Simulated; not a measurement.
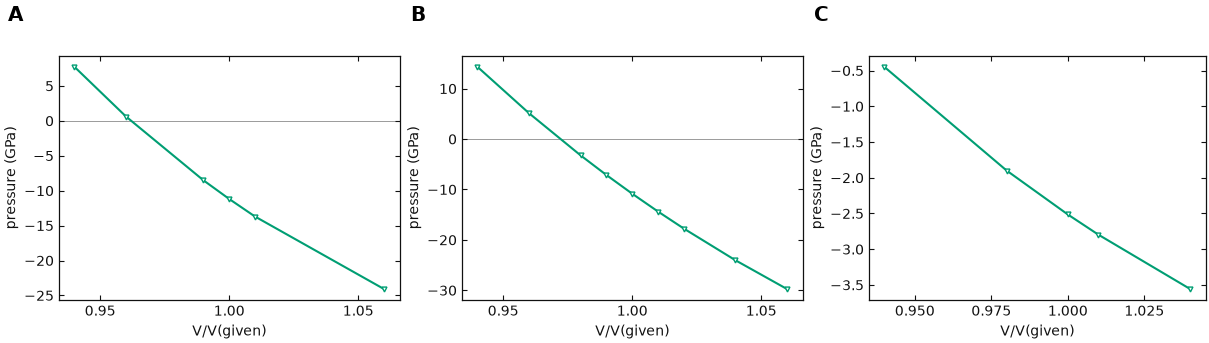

Each panel shows the pressure against V/V(given) for one of these solids: BN, F-43m (No. 216), 5.9 Å³/atom; Mg, P6_3/mmc (No. 194), 23.2 Å³/atom; Rh, Fm-3m (No. 225), 13.8 Å³/atom.

Method: periodic Kohn-Sham DFT of a crystal at fixed atoms, scaled to the stated factor times the given cell; pressure positive in compression, energy less spherical unpolarised free atoms. Level: LDA.

> Match the panels to the solids.

A is Rh (pressure from −24.1 GPa to 7.7 GPa); B is BN (pressure from −29.8 GPa to 14.3 GPa); C is Mg (pressure from −3.558 GPa to −0.447 GPa).

For Mg, limits of the calculation: PAW files made with PBE; no gap: field gradients move with the k mesh; the volumes run don't bracket the minimum of the energy, so any equilibrium value is extrapolated; the atomic fractions, and in a volume scan the shape, are frozen while scaling, which makes layered, chain and framework solids too stiff.

Timing: 20 timed runs behind this took 1.4 to 8.6 s of wall time each (median 3.6 s), on one thread of Intel Xeon 6975P-C (Granite Rapids) or Intel Xeon Platinum 8488C (Sapphire Rapids). The hosts were shared, and the program was a development build.
